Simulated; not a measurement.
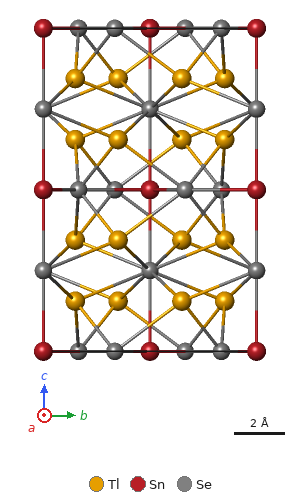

Starting frame of a dynamics run of a 32-atom cell of Tl₄SnSe₃ (set up in I4/mcm). Style: ball-and-stick. Shown: the simulation cell, along the a axis. Bonds to atoms that aren't drawn are left out.

The calculation used an electronic-structure code, DFT PBEsol, scalar-relativistic, plane waves, PAW.

Input
```yaml
crystal:
  lattice:
    - [8.598983, 0.0, 0.0]
    - [0.0, 8.598983, 0.0]
    - [0.0, 0.0, 13.031693]
  atoms:
    - { symbol: Tl, position: [0.1495295, 0.6495295, 0.344494] }
    - { symbol: Tl, position: [0.8504705, 0.3504705, 0.344494] }
    - { symbol: Tl, position: [0.3504705, 0.1495295, 0.344494] }
    - { symbol: Tl, position: [0.6495295, 0.8504705, 0.344494] }
    - { symbol: Tl, position: [0.3504705, 0.8504705, 0.155506] }
    - { symbol: Tl, position: [0.6495295, 0.1495295, 0.155506] }
    - { symbol: Tl, position: [0.1495295, 0.3504705, 0.155506] }
    - { symbol: Tl, position: [0.8504705, 0.6495295, 0.155506] }
    - { symbol: Sn, position: [0.0, 0.0, 0.0] }
    - { symbol: Sn, position: [0.0, 0.0, 0.5] }
    - { symbol: Se, position: [0.0, 0.0, 0.75] }
    - { symbol: Se, position: [0.0, 0.0, 0.25] }
    - { symbol: Se, position: [0.33499, 0.83499, 0.5] }
    - { symbol: Se, position: [0.16501, 0.66501, 0.0] }
    - { symbol: Se, position: [0.16501, 0.33499, 0.5] }
    - { symbol: Se, position: [0.33499, 0.16501, 0.0] }
    - { symbol: Tl, position: [0.6495295, 0.1495295, 0.844494] }
    - { symbol: Tl, position: [0.3504705, 0.8504705, 0.844494] }
    - { symbol: Tl, position: [0.8504705, 0.6495295, 0.844494] }
    - { symbol: Tl, position: [0.1495295, 0.3504705, 0.844494] }
    - { symbol: Tl, position: [0.8504705, 0.3504705, 0.655506] }
    - { symbol: Tl, position: [0.1495295, 0.6495295, 0.655506] }
    - { symbol: Tl, position: [0.6495295, 0.8504705, 0.655506] }
    - { symbol: Tl, position: [0.3504705, 0.1495295, 0.655506] }
    - { symbol: Sn, position: [0.5, 0.5, 0.5] }
    - { symbol: Sn, position: [0.5, 0.5, 0.0] }
    - { symbol: Se, position: [0.5, 0.5, 0.25] }
    - { symbol: Se, position: [0.5, 0.5, 0.75] }
    - { symbol: Se, position: [0.83499, 0.33499, 0.0] }
    - { symbol: Se, position: [0.66501, 0.16501, 0.5] }
    - { symbol: Se, position: [0.66501, 0.83499, 0.0] }
    - { symbol: Se, position: [0.83499, 0.66501, 0.5] }
basis:
  ecutwfc: 420.0
kpoints:
  mp_grid: { grid: [1, 1, 1] }
hamiltonian:
  xc: pbesol
scf:
  occupations: { method: fermi_dirac, width: 0.05 }
  lower_state_search: "off"
md:
  timestep: 3
  n_steps: 280
  ensemble: npt_langevin
  temperature: 900.0
  initial_velocities: maxwell_boltzmann
  seed: 807564
  friction: 0.02
  pressure: 20.0
  fix_cell: [angles]
```

Run as
```bash
dft run input.yaml --threads 4 --pin off --max-ram 10240MiB --backend cpu --events-out ev --progress --plain --runs-dir out
```

Q: Predict how the run goes.

A: Over the second half the temperature averages 910 K (spread ±134 K). The potential energy in the second half lies on average 307 meV per atom above the first frame. The mean pressure there is 20.4 GPa. The volume ends −30.3 % from the start. Root-mean-square distances from the starting positions over the second half, with the common drift of all atoms taken out: Sn 0.50 Å, Se 0.44 Å, Tl 0.37 Å. Against the typical shortest distance between atoms in the first frame, about 3.0 Å these are wide excursions, but the first-neighbour bonds of the start all hold: the network flexes, or its layers or units shift against each other, without breaking.

Along the run (each row but the first and the last is the mean over the interval that it begins):

| time (fs) | potential energy (meV/atom) | T (K) | p (GPa) |
| --- | --- | --- | --- |
| 0.0 | 0.0 | 872 | -1.7 |
| 84.0 | 510.6 | 923 | 28.5 |
| 168.0 | 307.2 | 804 | 20.4 |
| 252.0 | 302.3 | 845 | 19.7 |
| 336.0 | 337.4 | 884 | 22.3 |
| 420.0 | 280.7 | 826 | 18.8 |
| 504.0 | 317.2 | 858 | 21.2 |
| 588.0 | 334.2 | 1001 | 21.1 |
| 672.0 | 296.4 | 925 | 19.9 |
| 756.0 | 307.4 | 938 | 20.8 |
| 840.0 | 339.5 | 1048 | 22.3 |

The paths of the atoms:

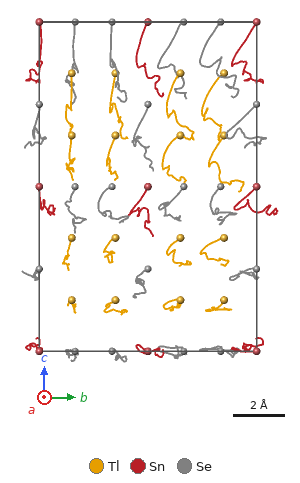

The run took 12 min on 4 threads of Intel(R) Xeon(R) Platinum 8488C (Sapphire Rapids), on a shared host, peak memory 1.3 GiB.
